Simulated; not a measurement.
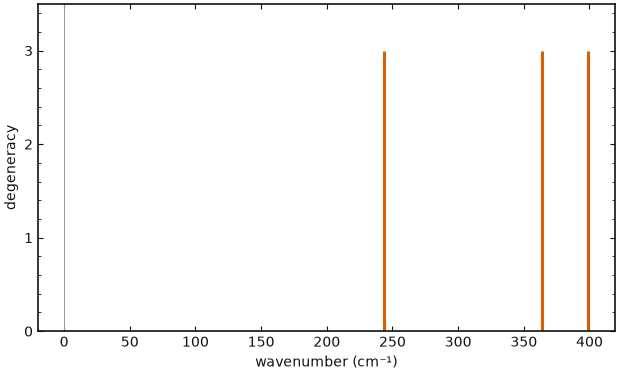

Calculation: harmonic phonon frequencies at the zone centre with atoms at rest in the given cell, without the long-range term of polar modes, the three translations left out, imaginary frequencies are negative; plane waves with PAW datasets, Γ-centred k mesh. Level: PBEsol, no spin polarisation.

- wave cutoff: 420 eV
- k mesh: 12×12×12
- occupations: Fermi–Dirac
- smearing width: 0.15 eV
- pressure: 5 GPa
- phonon method: linear response

The given structure:
```
Li Pb
1.0
     0.00000    3.16079    3.16079
     3.16079    0.00000    3.16079
     3.16079    3.16079    0.00000
Li Pb
3 1
Direct
  0.50000 0.50000 0.50000
  0.25000 0.25000 0.25000
  0.75000 0.75000 0.75000
  0.00000 0.00000 0.00000
```

Zone-centre optical phonon frequencies (the three acoustic modes are left out) for Li₃Pb, space group Fm-3m (No. 225).

No frequency is imaginary, so the structure is stable to these displacements (zone-boundary modes weren't tested here). The highest mode lies at 399.2 cm⁻¹. The optical modes lie at 243.4 (×3), 363.9 (×3), 399.2 (×3) cm⁻¹.

Limits of the calculation: metal sensitive to the k mesh.

Run time: the PBEsol phonon run behind this took 49 s of wall time on one thread of Arm Neoverse V2, with a peak memory of 0.8 GiB. Launch command: `dft run input.yaml --threads 1 --pin off --max-ram 3072MiB --backend cpu --events-out ev --progress --plain --runs-dir out`. The host was shared, so the time is rough. The program was a development build.
